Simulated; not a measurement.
System: BN, space group R3m (No. 160).

The given structure:
```cif
data_structure
_symmetry_space_group_name_H-M 'P 1'
_symmetry_Int_Tables_number 1
_cell_length_a 3.5114
_cell_length_b 3.5114
_cell_length_c 3.5114
_cell_angle_alpha 41.772
_cell_angle_beta 41.772
_cell_angle_gamma 41.772
_cell_volume 17.37
loop_
_atom_site_label
_atom_site_type_symbol
_atom_site_fract_x
_atom_site_fract_y
_atom_site_fract_z
_atom_site_occupancy
B1 B 0.99976 0.99976 0.99976 1
N1 N 0.33267 0.33267 0.33267 1
```

Calculation: infrared-active and silent optical phonons at the zone centre of an insulator with atoms at rest in the given cell, intensity summed over the level, zero macroscopic field, imaginary frequencies are negative; PAW. Level: PBE with D3(BJ), no spin polarisation.

wave cutoff 420 eV; k mesh 12×12×12; occupations fixed; pressure 1 GPa.

Predict the infrared spectrum of the zone-centre phonons.

The strongest infrared line is at 1360.9 cm⁻¹, and no other reaches 6 % of it.

```csv
frequency (cm⁻¹),degeneracy,infrared ((D/Å)²/amu)
741.6,1,2.19
1360.9,2,55.3
```

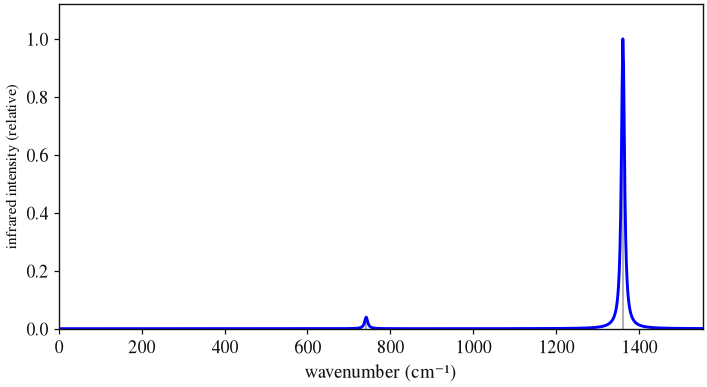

Lines are broadened by Lorentzians of 8.9 cm⁻¹ full width; the spectrum is scaled to its strongest line. These are zero-field (TO) frequencies; inactive modes don't show.

The PBE+D3(BJ) phonon run behind this needed 54 s on one thread of AMD EPYC 7R43 (Zen 3), with a peak memory of 0.56 GiB. Launch command: `dft run input.yaml --threads 1 --pin off --max-ram 3072MiB --backend cpu --events-out ev --progress --plain --runs-dir out`. The host was shared, so the time is rough. The program was a development build.
